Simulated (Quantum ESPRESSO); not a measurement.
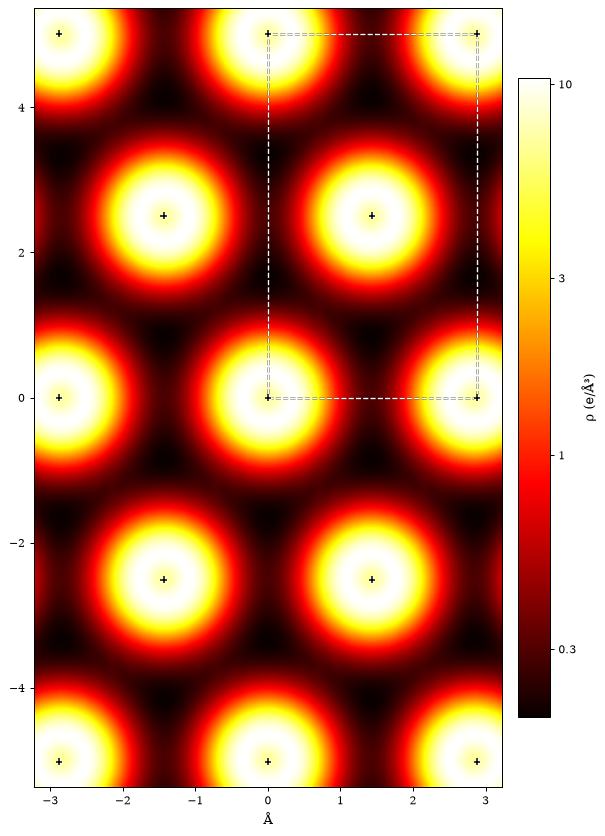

The valence pseudo-density on a plane through atoms (crosses mark nuclei in the plane).

These are results of Kohn-Sham DFT of a periodic cell, PBE, SSSP 1.3 efficiency PBE in Quantum ESPRESSO 7.5, not measurements.

Candidates:
A. Ag, a = 2.83 Å, b = 2.83 Å, c = 4.09 Å, α = 90.00°, β = 90.00°, γ = 90.00°. Space group I4/mmm; computed pressure about 10 GPa in this cell.
B. Au, a = 2.88 Å, b = 2.88 Å, c = 4.11 Å, α = 90.00°, β = 90.00°, γ = 90.00°. Space group I4/mmm; computed pressure about 8 GPa in this cell.
C. CoCl$_{2}$, a = 3.55 Å, b = 3.55 Å, c = 17.36 Å, α = 90.00°, β = 90.00°, γ = 120.00°. Space group R-3m; not relaxed (largest force 0.6 eV/Å); spin-polarised.

Question: Which candidate gave the map?

Answer: Candidate B: Au on the (101̄) plane of the conventional cell, which holds Au. Au–Au (2.88 Å): the density is about 0.29 e/Å³ at the midpoint.

Run times: 3 timed runs behind this (PBE single point) needed 28 s to 2.6 min of wall time each, on 1 to 2 threads or MPI ranks of AMD EPYC 9R45 (Zen 5) or Arm Neoverse V1. The hosts were shared with other jobs.
